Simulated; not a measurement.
## Run report: AlGaP2, single-point calculation

- system: AlGaP2 (4 atoms in the cell)
- method: DFT, LDA, plane waves, PAW

The structure derives from a Materials Project entry.

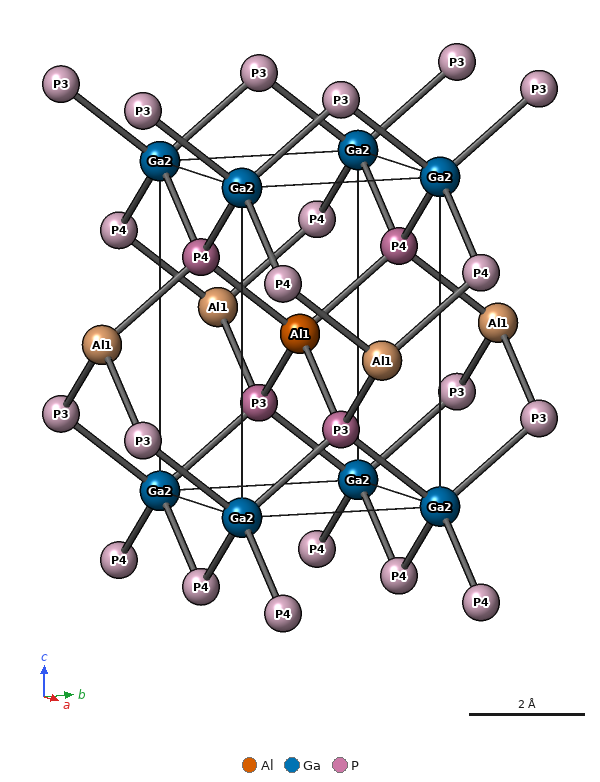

**Figure 1.** The structure (ball-and-stick view of the cell of the calculation, seen slightly off an axis; neighbours outside the cell are drawn fainter; atoms are numbered from 1 in the order of the input). Near neighbours in the crystal (not all of them lie inside the picture): Al has 4 P at 2.37 Å; Ga has 4 P at 2.37 Å; P has 2 Al at 2.37 Å and 2 Ga at 2.37 Å.

## Input
```yaml
crystal:
  lattice:
    - [3.7446157125, 0.0, 0.0]
    - [0.0, 3.7446157125, 0.0]
    - [0.0, 0.0, 5.8135078853]
  atoms:
    - { symbol: Al, position: [0.5, 0.5, 0.5] }
    - { symbol: Ga, position: [0.0, 0.0, 0.0] }
    - { symbol: P, position: [0.0, 0.5, 0.2503912] }
    - { symbol: P, position: [0.5, 0.0, 0.7496088] }
basis:
  ecutwfc: 420
kpoints:
  mp_grid: { grid: [8, 8, 6] }
hamiltonian:
  xc: lda
scf:
  occupations: { method: gaussian, width: 0.05 }
  max_iter: 80
output:
  forces: true
  eigenvalues: true
  stress: true
ENCUT: 60
```

Run on 1 thread of Arm Neoverse N1, 98 GiB of memory available, shared host.

Command:
```bash
dft run input.yaml --threads 1 --pin off --max-ram 1228MiB --backend cpu --events-out ev --progress --plain --runs-dir out
```

## The program's output
```
Error: YAML parse error: error: line 24 column 1: unknown field `ENCUT`, expected one of crystal, accuracy, basis, kpoints, hamiltonian, magnetization, projection, total_charge, correlation, batch, efield, external_charges, scf, relax, neb, saddle, md, ramp, phonons, dielectric, real_time, elastic, magnetic_configurations, gw, evaluate, workflow, output, checkpoint, execution
  --> <input>:24:1
   |
22 |   eigenvalues: true
23 |   stress: true
24 | ENCUT: 60
   | ^ unknown field `ENCUT`, expected one of crystal, accuracy, basis, kpoints, hamiltonian, magnetization, projection, total_charge, correlation, batch, efield, external_charges, scf, relax, neb, saddle, md, ramp, phonons, dielectric, real_time, elastic, magnetic_configurations, gw, evaluate, workflow, output, checkpoint, execution
```

## Outcome

- outcome: refused by the program
- space group (tolerance 0.01 Å): P-4m2 (115)

## Diagnosis

A setting was made wrong on purpose: a keyword of another program (`ENCUT`). The program refused the input: “YAML parse error: error: line 24 column 1: unknown field `ENCUT`, expected one of crystal, accuracy, basis, kpoints, hamiltonian, magnetization, projection, total_charge, correlation, batch, efield, external_charges, scf, relax, neb, saddle, md, ramp, phonons, dielectric, real_time, elastic, magnetic_configurations, …”

The run behind this (4 atoms in its input) lasted 0.04 s of wall time on one thread of Arm Neoverse N1. The machine was shared, and the program was a development build.
